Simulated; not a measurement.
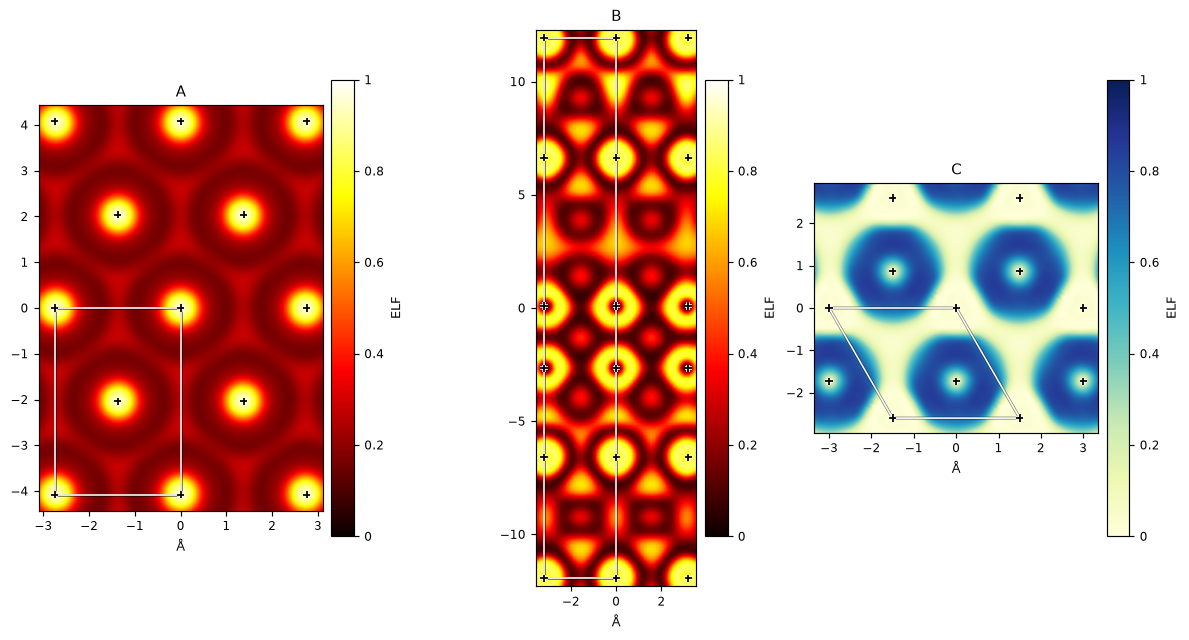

The electron localisation function of 3 systems, each on a plane through atoms (crosses mark nuclei in the plane).

Method: DFT r2SCAN, scalar-relativistic, plane waves, PAW.

System 1: Hf$_{3}$N$_{2}$, the (100) plane of the conventional cell. Space group R3m; a cell that goes back to a database of computed crystals (as listed there, or changed since), not necessarily the ambient phase; computed pressure about −2 GPa in this cell.

```
CELL_PARAMETERS angstrom
3.18806 0.00000 0.00000
-1.59403 2.76094 0.00000
0.00000 0.00000 23.89585
ATOMIC_POSITIONS crystal
Hf 0.66667 0.33333 0.33241
Hf 0.33333 0.66667 0.66574
Hf 0.00000 0.00000 0.99907
Hf 0.66667 0.33333 0.11025
Hf 0.33333 0.66667 0.44358
Hf 0.00000 0.00000 0.77692
Hf 0.00000 0.00000 0.22289
Hf 0.66667 0.33333 0.55623
Hf 0.33333 0.66667 0.88956
N 0.33333 0.66667 0.05418
N 0.00000 0.00000 0.38752
N 0.66667 0.33333 0.72085
N 0.33333 0.66667 0.16917
N 0.00000 0.00000 0.50250
N 0.66667 0.33333 0.83583
```

System 2: Al$_{2}$O$_{3}$, the (001) plane of the conventional cell. Space group R3m; a cell that goes back to a database of computed crystals (as listed there, or changed since), not necessarily the ambient phase.

System 3: Cu, the (001) plane of the conventional cell. Space group Cmme; a cell that goes back to a database of computed crystals (as listed there, or changed since), not necessarily the ambient phase; not relaxed (largest force 0.6 eV/Å); computed without spin polarisation.

```
Cu
1.0
     0.00000    0.00000   -2.75216
    -2.88559   -2.88559    0.00000
    -8.83354    8.83354    0.00000
Cu
12
Direct
  0.50000 0.25000 0.59167
  0.00000 0.75000 0.59167
  0.00000 0.25000 0.40833
  0.50000 0.75000 0.40833
  0.50000 0.25000 0.91833
  0.00000 0.75000 0.91833
  0.00000 0.25000 0.75500
  0.50000 0.75000 0.75500
  0.50000 0.25000 0.24500
  0.00000 0.75000 0.24500
  0.00000 0.25000 0.08167
  0.50000 0.75000 0.08167
```

> Match each panel to its system.

Panel A is system 3, Cu: the plane holds Cu. Cu–Cu (2.46 Å): the ELF is about 0.20 at the midpoint; no localised pair shows between them. Panel B is system 1, Hf$_{3}$N$_{2}$: the plane holds Hf and N. Hf–Hf (3.19 Å): the ELF is about 0.20 at the midpoint: no shared electron pair shows on this line. Panel C is system 2, Al$_{2}$O$_{3}$: the plane holds Al and O. Al–O (1.73 Å): the ELF peaks at about 0.85 in the valence shell of O, 0.6 Å from its nucleus, and is about 0.80 at the midpoint.

Time and hardware: 3 timed runs behind this (r2SCAN single point; inputs of 5 to 6 atoms) took 35 s to 6.5 min of wall time each, on 1 to 2 threads of various Intel Xeon processors. Launch command of the longest: `dft run input.yaml --threads 1 --pin off --max-ram 2560MiB --backend cpu --events-out ev --progress --plain --runs-dir out`. The hosts were shared, and the program was a development build.
